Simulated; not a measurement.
Structure data:

```
In Se
1.0
     4.03177    0.00000    0.00000
     2.01589    3.49162    0.00000
     0.40318    0.00000   16.76237
In Se
4 4
Direct
  0.30000 0.33333 0.83334
  0.68333 0.66667 0.33334
  0.31667 0.33333 0.66666
  0.70000 0.66667 0.16666
  0.34232 0.33333 0.41013
  0.62565 0.66667 0.91013
  0.37435 0.33333 0.08987
  0.65768 0.66667 0.58987
```

### What crystal do these data define?

Chemical formula InSe. The symmetry is that of P-1 (No. 2), on a primitive triclinic lattice. Atoms per cell: 8 (4 In, 4 Se). Each In atom has three Se and one In in a distorted tetrahedral arrangement (2.66 Å to Se, 2.79 Å to In) around it. Each Se is bonded to three In in a trigonal pyramidal arrangement at 2.66 Å. The bonds build InSe layers parallel to (001).

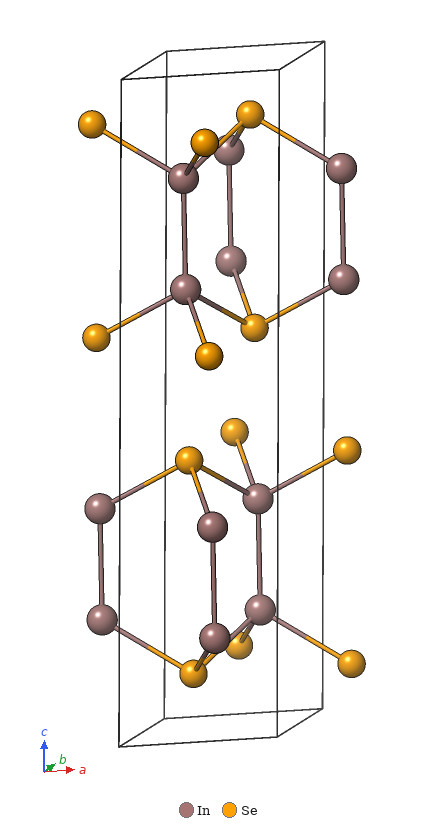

View slightly off an axis, drawn as a ball-and-stick model. The frame is the conventional unit cell; atoms at its boundary are shown with their periodic copies. Every bond is drawn to its end, so some atoms lie outside the box.

The structure was taken from a structure as deposited in the Crystallography Open Database. The cell was then strained or its atoms displaced on purpose. It went into a calculation with the program.

A run of the PBE+D3(BJ) single point behind this (8 atoms in its input) needed 37 s (wall time) on 2 threads of Arm Neoverse V1, with a peak memory of 1.1 GiB. Command: `dft run input.yaml --threads 2 --pin off --max-ram 5120MiB --backend cpu --events-out ev --progress --plain --runs-dir out`. The host was shared, so the time is rough. The program was a development build.
